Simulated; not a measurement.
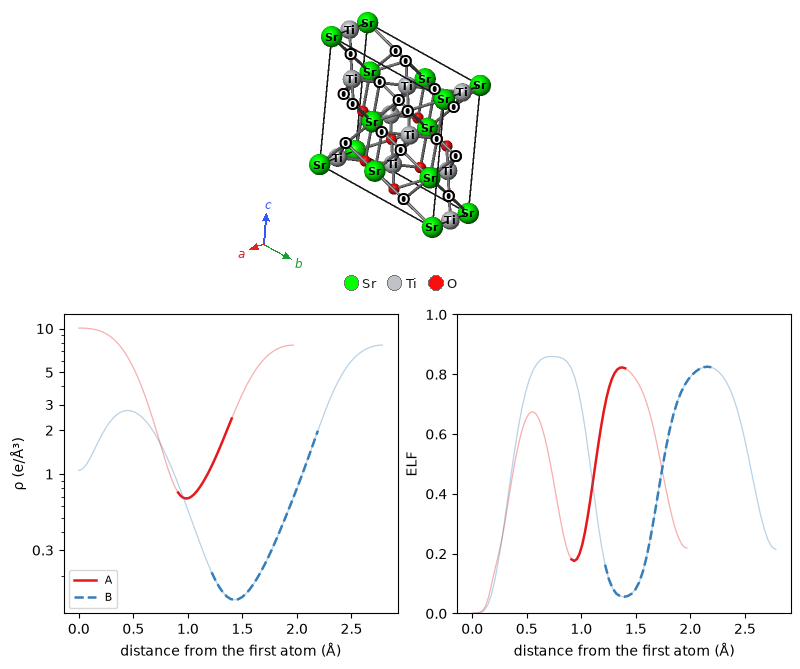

Figure. SrTiO₃. Valence electron density and ELF along straight lines between neighbouring atoms. Thin, pale parts lie inside the atomic spheres. The structure is drawn too.

Space group Pm-3m; a cell that goes back to a database of computed crystals (as listed there, or changed since), not necessarily the ambient phase; computed without spin polarisation.

All numbers below come from DFT PBE, scalar-relativistic, plane waves, PAW.

In a PAW calculation such maps are meaningful between the atoms, not at the nuclei.

Input file:

```
crystal:
  lattice:
    - [-3.9364351278, 3.9364351278, -3.9364351278]
    - [7.8728702555, 3.9364351278, 0.0]
    - [0.0, -7.8728702555, -3.9364351278]
  atoms:
    - { symbol: Sr, position: [0.5714285714, 0.2857142857, 0.4285714286] }
    - { symbol: Sr, position: [0.8571428571, 0.4285714286, 0.1428571429] }
    - { symbol: Sr, position: [0.2857142857, 0.1428571429, 0.7142857143] }
    - { symbol: Sr, position: [0.1428571429, 0.5714285714, 0.8571428571] }
    - { symbol: Sr, position: [0.4285714286, 0.7142857143, 0.5714285714] }
    - { symbol: Sr, position: [0.7142857143, 0.8571428571, 0.2857142857] }
    - { symbol: Sr, position: [0.0, 0.0, 0.0] }
    - { symbol: Ti, position: [0.0714285714, 0.2857142857, 0.4285714286] }
    - { symbol: Ti, position: [0.3571428571, 0.4285714286, 0.1428571429] }
    - { symbol: Ti, position: [0.7857142857, 0.1428571429, 0.7142857143] }
    - { symbol: Ti, position: [0.6428571429, 0.5714285714, 0.8571428571] }
    - { symbol: Ti, position: [0.9285714286, 0.7142857143, 0.5714285714] }
    - { symbol: Ti, position: [0.2142857143, 0.8571428571, 0.2857142857] }
    - { symbol: Ti, position: [0.5, 0.0, 1.0] }
    - { symbol: O, position: [0.9285714286, 0.2142857143, 0.5714285714] }
    - { symbol: O, position: [0.2142857143, 0.3571428571, 0.2857142857] }
    - { symbol: O, position: [0.6428571429, 0.0714285714, 0.8571428571] }
    - { symbol: O, position: [0.5, 0.5, 1.0] }
    - { symbol: O, position: [0.7857142857, 0.6428571429, 0.7142857143] }
    - { symbol: O, position: [0.0714285714, 0.7857142857, 0.4285714286] }
    - { symbol: O, position: [0.3571428571, 0.9285714286, 0.1428571429] }
    - { symbol: O, position: [0.7857142857, 0.1428571429, 0.2142857143] }
    - { symbol: O, position: [0.0714285714, 0.2857142857, 0.9285714286] }
    - { symbol: O, position: [0.5, 0.0, 0.5] }
    - { symbol: O, position: [0.3571428571, 0.4285714286, 0.6428571429] }
    - { symbol: O, position: [0.6428571429, 0.5714285714, 0.3571428571] }
    - { symbol: O, position: [0.9285714286, 0.7142857143, 0.0714285714] }
    - { symbol: O, position: [0.2142857143, 0.8571428571, 0.7857142857] }
    - { symbol: O, position: [1.0, 0.5, 0.5] }
    - { symbol: O, position: [0.2857142857, 0.6428571429, 0.2142857143] }
    - { symbol: O, position: [0.7142857143, 0.3571428571, 0.7857142857] }
    - { symbol: O, position: [0.5714285714, 0.7857142857, 0.9285714286] }
    - { symbol: O, position: [0.8571428571, 0.9285714286, 0.6428571429] }
    - { symbol: O, position: [0.1428571429, 0.0714285714, 0.3571428571] }
    - { symbol: O, position: [0.4285714286, 0.2142857143, 0.0714285714] }
basis:
  ecutwfc: 420
  xc_grid: 2
kpoints:
  mp_grid: { grid: [3, 3, 3], shift: [0.0, 0.0, 0.0] }
hamiltonian:
  xc: pbe
scf:
  occupations: { method: gaussian, width: 0.02 }
output:
  forces: true
  stress: true
  eigenvalues: true
  write_density: true
  write_potential: true
  elf: true
  volumetric_format: npy
```

Run with:

```sh
dft run input.yaml --threads 8 --pin off --max-ram 16384MiB --backend cpu --events-out ev --progress --plain --runs-dir out
```

Question: Which curve belongs to which contact (Sr–O and Ti–O)? The first atom named is at distance zero.

Answer: Curve A: Ti–O (1.97 Å): ρ is about 0.68 e/Å³ halfway; the ELF peaks at about 0.80 in the valence shell of O, 0.6 Å from its nucleus, and is about 0.20 at the midpoint; no shared electron pair shows on this line. Curve B: Sr–O (2.78 Å): ρ is about 0.14 e/Å³ halfway; the ELF is about 0.05 at the midpoint (a closed-shell, largely ionic contact).

The PBE single point behind this (35 atoms in its input) took 8.7 s of wall time on 8 threads of Arm Neoverse V1, with a peak memory of 2.2 GiB. The host was shared, so the time is rough. The program was a development build.
